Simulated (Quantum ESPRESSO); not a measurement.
# MgSe (Fm-3m) in Quantum ESPRESSO: relaxation of the atoms with rPW86PBE+rVV10

Aim: the relaxation of the atoms of MgSe with rPW86PBE+rVV10.

All numbers are computed with Quantum ESPRESSO 7.5; they aren't measurements. Logs are shortened: lines on timing, memory, paths and dates and some standing lists are left out, and cuts for length are marked.

### 1 The undisturbed crystal

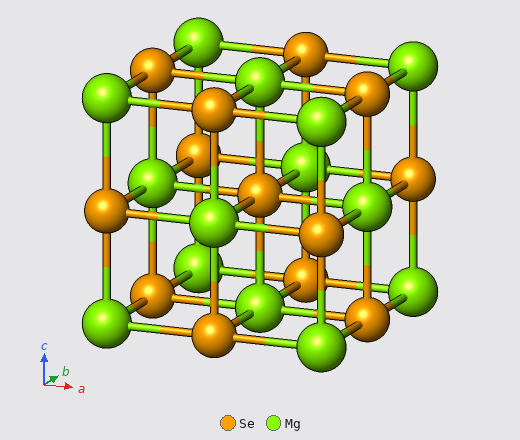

The structure, seen slightly off an axis (selenium orange, magnesium green).

### 2 Relaxation of the atoms, rPW86PBE+rVV10 (atoms moved at random, drawn with an rms of 0.02 Å)

Input file pw.in:

```
&CONTROL
  calculation = 'relax'
  prefix = 'pwscf'
  outdir = './tmp'
  pseudo_dir = './pseudo'
  tprnfor = .true.
  disk_io = 'low'
  nstep = 40
  forc_conv_thr = 0.0004
  etot_conv_thr = 1d-05
/
&SYSTEM
  ibrav = 0
  nat = 2
  ntyp = 2
  ecutwfc = 70
  nbnd = 14
  input_dft = 'rvv10'
  occupations = 'smearing'
  smearing = 'fd'
  degauss = 0.00183747
/
&ELECTRONS
  conv_thr = 4d-10
  electron_maxstep = 120
  mixing_beta = 0.5
/
&IONS
  ion_dynamics = 'bfgs'
/
ATOMIC_SPECIES
Se    78.9710 Se_ONCV_PBE-1.2.upf
Mg    24.3050 Mg_ONCV_PBE-1.2.upf
CELL_PARAMETERS bohr
   0.0000000000    5.1504485527    5.1504485527
   5.1504485527    0.0000000000    5.1504485527
   5.1504485527    5.1504485527    0.0000000000
ATOMIC_POSITIONS bohr
Se     5.1622173276    5.1851934786    5.1384943616
Mg     0.0173003567    0.0005047440    0.0045066425
K_POINTS automatic
7 7 7 1 1 1
```

Potentials or basis: SG15 PBE 1.2.

Launch:

```console
OMP_NUM_THREADS=1 pw.x -in pw.in > pw.out
```

pw.out:

```text
This program is part of the open-source Quantum ESPRESSO suite
     for quantum simulation of materials; please cite
         "P. Giannozzi et al., J. Phys.:Condens. Matter 21 395502 (2009);
         "P. Giannozzi et al., J. Phys.:Condens. Matter 29 465901 (2017);
         "P. Giannozzi et al., J. Chem. Phys. 152 154105 (2020);
     in publications or presentations arising from this work. More details at

     IMPORTANT: XC functional enforced from input :
     Exchange-correlation= RVV10
                           (   1   4  13   4  26   0   0)
     Any further DFT definition will be discarded
     Please, verify this is what you really want

     G-vector sticks info
     --------------------
     sticks:   dense  smooth     PW     G-vecs:    dense   smooth      PW
     Sum        1027    1027    313                21595    21595    3695

     Using Slab Decomposition

     bravais-lattice index     =            0
     lattice parameter (alat)  =       7.2838  a.u.
     unit-cell volume          =     273.2531 (a.u.)^3
     number of atoms/cell      =            2
     number of atomic types    =            2
     number of electrons       =        16.00
     number of Kohn-Sham states=           14
     kinetic-energy cutoff     =      70.0000  Ry
     charge density cutoff     =     280.0000  Ry
     scf convergence threshold =      4.0E-10
     mixing beta               =       0.5000
     number of iterations used =            8  plain     mixing
     energy convergence thresh.=      1.0E-05
     force convergence thresh. =      4.0E-04
     Exchange-correlation= RVV10
                           (   1   4  13   4  26   0   0)
     nstep                     =           40

     celldm(1)=   7.283834  celldm(2)=   0.000000  celldm(3)=   0.000000
     celldm(4)=   0.000000  celldm(5)=   0.000000  celldm(6)=   0.000000

     crystal axes: (cart. coord. in units of alat)
               a(1) = (   0.000000   0.707107   0.707107 )
               a(2) = (   0.707107   0.000000   0.707107 )
               a(3) = (   0.707107   0.707107   0.000000 )

     reciprocal axes: (cart. coord. in units 2 pi/alat)
               b(1) = ( -0.707107  0.707107  0.707107 )
               b(2) = (  0.707107 -0.707107  0.707107 )
               b(3) = (  0.707107  0.707107 -0.707107 )

     PseudoPot. # 1 for Se read from file:
     Se_ONCV_PBE-1.2.upf
     Pseudo is Norm-conserving, Zval =  6.0
     Generated using ONCVPSP code by D. R. Hamann
     Using radial grid of  602 points,  6 beta functions with:
                l(1) =   0
                l(2) =   0
                l(3) =   1
                l(4) =   1
                l(5) =   2
                l(6) =   2

     PseudoPot. # 2 for Mg read from file:
     Mg_ONCV_PBE-1.2.upf
     Pseudo is Norm-conserving, Zval = 10.0
     Generated using ONCVPSP code by D. R. Hamann
     Using radial grid of  602 points,  4 beta functions with:
                l(1) =   0
                l(2) =   0
                l(3) =   1
                l(4) =   1

     atomic species   valence    mass     pseudopotential
     Se                6.00    78.97100     Se( 1.00)
     Mg               10.00    24.30500     Mg( 1.00)

     No symmetry found

   Cartesian axes

     site n.     atom                  positions (alat units)
         1        Se     tau(   1) = (   0.7087225   0.7118769   0.7054656  )
         2        Mg     tau(   2) = (   0.0023752   0.0000693   0.0006187  )

     number of k points=   688  Fermi-Dirac smearing, width (Ry)=  0.0018

     Number of k-points >= 100: set verbosity='high' to print them.

     Dense  grid:    21595 G-vectors     FFT dimensions: (  40,  40,  40)

     Initial potential from superposition of free atoms

     starting charge      15.9167, renormalised to      16.0000

Carrying out rVV10 run using the following parameters:
Nqs =      20    Nr_points =    1024   r_max =   100.000
b_value =  6.30000    beta =  0.00901
     q_mesh =  0.00010000  0.00030000  0.00058939  0.00100810
               0.00161396  0.00249058  0.00375900  0.00559430
               0.00824984  0.01209221  0.01765183  0.02569619
               0.03733578  0.05417739  0.07854596  0.11380545
               0.16482331  0.23864234  0.34545298  0.50000000

Gradients computed in Reciprocal space

     Starting wfcs are random

     Self-consistent Calculation

     iteration #  1     ecut=    70.00 Ry     beta= 0.50
     Davidson diagonalization with overlap
     ethr =  1.00E-02,  avg # of iterations =  8.0

     Threshold (ethr) on eigenvalues was too large:
     Diagonalizing with lowered threshold

     Davidson diagonalization with overlap
     ethr =  5.67E-04,  avg # of iterations =  1.5
[... 69 lines left out ...]
     Forces acting on atoms (cartesian axes, Ry/au):

     atom    1 type  1   force =     0.00026690   -0.00166019    0.00079600
     atom    2 type  2   force =    -0.00026690    0.00166019   -0.00079600

     Total force =     0.002631     Total SCF correction =     0.000003

     BFGS Geometry Optimization
     Energy error            =      6.9E-06 Ry
     Gradient error          =      1.7E-03 Ry/Bohr

     number of scf cycles    =   1
     number of bfgs steps    =   0

     energy             new  =    -127.8689264720 Ry

     new trust radius        =       0.0018604003 bohr
     new conv_thr            =       0.0000000004 Ry

ATOMIC_POSITIONS (bohr)
Se               5.1624842254        5.1835332869        5.1392903630
Mg               0.0170334589        0.0021649357        0.0037106411

     NEW-OLD atomic charge density approx. for the potential

     Self-consistent Calculation

     iteration #  1     ecut=    70.00 Ry     beta= 0.50
     Davidson diagonalization with overlap
     ethr =  1.00E-06,  avg # of iterations =  3.0

     Threshold (ethr) on eigenvalues was too large:
     Diagonalizing with lowered threshold

     Davidson diagonalization with overlap
     ethr =  1.19E-09,  avg # of iterations =  2.7
[... 43 lines left out ...]
     atom    1 type  1   force =     0.00024095   -0.00149732    0.00071855
     atom    2 type  2   force =    -0.00024095    0.00149732   -0.00071855

     Total force =     0.002373     Total SCF correction =     0.000007
     Energy error            =      6.6E-06 Ry
     Gradient error          =      1.5E-03 Ry/Bohr

     number of scf cycles    =   2
     number of bfgs steps    =   1

     energy             old  =    -127.8689264720 Ry
     energy             new  =    -127.8689330582 Ry

     CASE: energy            _new < energy            _old

     WARNING: bfgs curvature condition failed, Theta= 0.887
     new trust radius        =       0.0020464403 bohr
     new conv_thr            =            4.0E-12 Ry

ATOMIC_POSITIONS (bohr)
Se               5.1627780035        5.1817073465        5.1401664646
Mg               0.0167396808        0.0039908761        0.0028345395

     NEW-OLD atomic charge density approx. for the potential

     Self-consistent Calculation

     iteration #  1     ecut=    70.00 Ry     beta= 0.50
     Davidson diagonalization with overlap
     ethr =  1.00E-06,  avg # of iterations =  3.0

     Threshold (ethr) on eigenvalues was too large:
     Diagonalizing with lowered threshold

     Davidson diagonalization with overlap
     ethr =  1.45E-09,  avg # of iterations =  2.7
[... 50 lines left out ...]
     atom    1 type  1   force =     0.00021269   -0.00132103    0.00063421
     atom    2 type  2   force =    -0.00021269    0.00132103   -0.00063421

     Total force =     0.002094     Total SCF correction =     0.000001
     Energy error            =      6.5E-06 Ry
     Gradient error          =      1.3E-03 Ry/Bohr

     number of scf cycles    =   3
     number of bfgs steps    =   2

     energy             old  =    -127.8689330582 Ry
     energy             new  =    -127.8689395271 Ry

     CASE: energy            _new < energy            _old

     new trust radius        =       0.0030696605 bohr
     new conv_thr            =            4.0E-12 Ry

ATOMIC_POSITIONS (bohr)
Se               5.1632188287        5.1789686305        5.1414809696
Mg               0.0162988556        0.0067295921        0.0015200345

     NEW-OLD atomic charge density approx. for the potential

     Self-consistent Calculation

     iteration #  1     ecut=    70.00 Ry     beta= 0.50
     Davidson diagonalization with overlap
     ethr =  1.00E-06,  avg # of iterations =  3.0

     Threshold (ethr) on eigenvalues was too large:
     Diagonalizing with lowered threshold

     Davidson diagonalization with overlap
     ethr =  3.42E-09,  avg # of iterations =  2.6
[... 57 lines left out ...]
     atom    1 type  1   force =     0.00017012   -0.00105562    0.00050728
     atom    2 type  2   force =    -0.00017012    0.00105562   -0.00050728

     Total force =     0.001674     Total SCF correction =     0.000002
     Energy error            =      8.2E-06 Ry
     Gradient error          =      1.1E-03 Ry/Bohr

     number of scf cycles    =   4
     number of bfgs steps    =   3

     energy             old  =    -127.8689395271 Ry
     energy             new  =    -127.8689477072 Ry

     CASE: energy            _new < energy            _old

     new trust radius        =       0.0046044907 bohr
     new conv_thr            =            4.0E-12 Ry

ATOMIC_POSITIONS (bohr)
Se               5.1638803108        5.1748609517        5.1434534681
Mg               0.0156373735        0.0108372709       -0.0004524640

     NEW-OLD atomic charge density approx. for the potential

     Self-consistent Calculation

     iteration #  1     ecut=    70.00 Ry     beta= 0.50
     Davidson diagonalization with overlap
     ethr =  1.00E-06,  avg # of iterations =  3.0

     Threshold (ethr) on eigenvalues was too large:
     Diagonalizing with lowered threshold

     Davidson diagonalization with overlap
     ethr =  7.69E-09,  avg # of iterations =  2.3
[... 57 lines left out ...]
     atom    1 type  1   force =     0.00010612   -0.00065753    0.00031651
     atom    2 type  2   force =    -0.00010612    0.00065753   -0.00031651

     Total force =     0.001043     Total SCF correction =     0.000004
     Energy error            =      8.8E-06 Ry
     Gradient error          =      6.6E-04 Ry/Bohr

     number of scf cycles    =   5
     number of bfgs steps    =   4

     energy             old  =    -127.8689477072 Ry
     energy             new  =    -127.8689565535 Ry

     CASE: energy            _new < energy            _old

     new trust radius        =       0.0069067360 bohr
     new conv_thr            =            4.0E-12 Ry

ATOMIC_POSITIONS (bohr)
Se               5.1648728223        5.1686999669        5.1464132301
Mg               0.0146448620        0.0169982557       -0.0034122260

     NEW-OLD atomic charge density approx. for the potential

     Self-consistent Calculation

     iteration #  1     ecut=    70.00 Ry     beta= 0.50
     Davidson diagonalization with overlap
     ethr =  1.00E-06,  avg # of iterations =  3.0

     Threshold (ethr) on eigenvalues was too large:
     Diagonalizing with lowered threshold

     Davidson diagonalization with overlap
     ethr =  1.87E-08,  avg # of iterations =  1.6
[... 57 lines left out ...]
     atom    1 type  1   force =     0.00001005   -0.00006103    0.00003018
     atom    2 type  2   force =    -0.00001005    0.00006103   -0.00003018

     Total force =     0.000097     Total SCF correction =     0.000007
     Energy error            =      5.6E-06 Ry
     Gradient error          =      6.1E-05 Ry/Bohr

     bfgs converged in   6 scf cycles and   5 bfgs steps
     (criteria: energy <  1.0E-05 Ry, force <  4.0E-04 Ry/Bohr)

     End of BFGS Geometry Optimization

     Final energy             =    -127.8689621253 Ry

Begin final coordinates

ATOMIC_POSITIONS (bohr)
Se               5.1648728223        5.1686999669        5.1464132301
Mg               0.0146448620        0.0169982557       -0.0034122260
End final coordinates

=------------------------------------------------------------------------------=
   JOB DONE.
=------------------------------------------------------------------------------=
```

It took 20 min on 1 thread of Arm Neoverse V2, shared host; peak memory 0.48 GiB.

What came out:

```
Free energy               : -1739.7459 eV
Energy gained by relaxing : 0.2 meV/atom
Ionic steps               : 6
```

The path:
| step | energy change (eV) | largest force (eV/Å) |
| --- | --- | --- |
| 1 | 0.0000 | 0.0478 |
| 2 | -0.0001 | 0.0431 |
| 3 | -0.0002 | 0.0381 |
| 4 | -0.0003 | 0.0304 |
| 5 | -0.0004 | 0.0190 |
| 6 | -0.0005 | 0.0018 |

Final structure:
```
CELL_PARAMETERS angstrom
0.00000 2.72550 2.72550
2.72550 0.00000 2.72550
2.72550 2.72550 0.00000
ATOMIC_POSITIONS crystal
Se 0.49998 0.49924 0.50356
Mg 0.99990 0.99944 0.00340
```

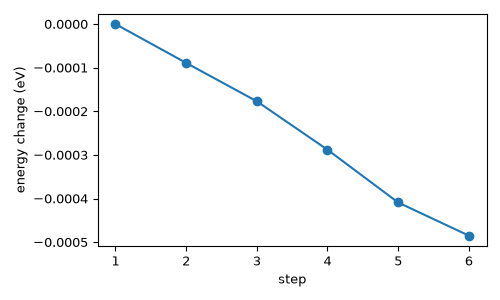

Energy along the run.

Caveat: the potentials were made for another functional, which shifts forces and pressure.
